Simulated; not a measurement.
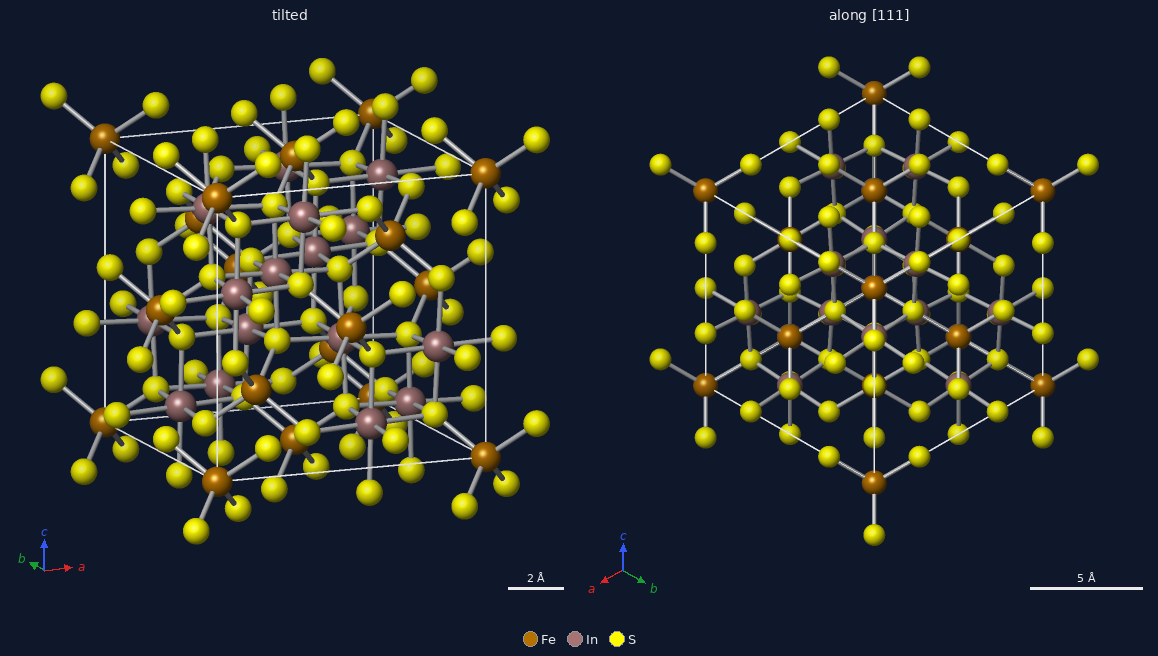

View slightly off an axis and along [111], drawn as a ball-and-stick model. The edges of the conventional unit cell are marked. A few atoms beyond the faces are included.

- The structure is one of In2FeS4.
- Space group Fd-3m (No. 227), lattice face-centred cubic.
- The prototype is spinel.
- Cell content 16 In, 8 Fe, 32 S; Z = 8.
- Fe sits among four S in a tetrahedral arrangement at about 2.5 Å. Each In atom has six S in an octahedral arrangement at about 2.6 Å around it. S is linked to three In and one Fe (about 2.6 Å to In, 2.5 Å to Fe).
- The bonds build a three-dimensional framework.

About the cell: it is a structure as deposited in the Crystallography Open Database, scaled to 102.8 % of the listed volume, and it is unrelaxed. It was run through an electronic-structure code as a DFT input.

At this level of theory the cell isn't at rest (force components up to 1.2 eV/Å), so its distances can differ from those at equilibrium, the more so the softer the solid.

The run behind this (14 atoms in its input) needed 3.1 min of wall time on one thread (processor not recorded). The program was a development build.
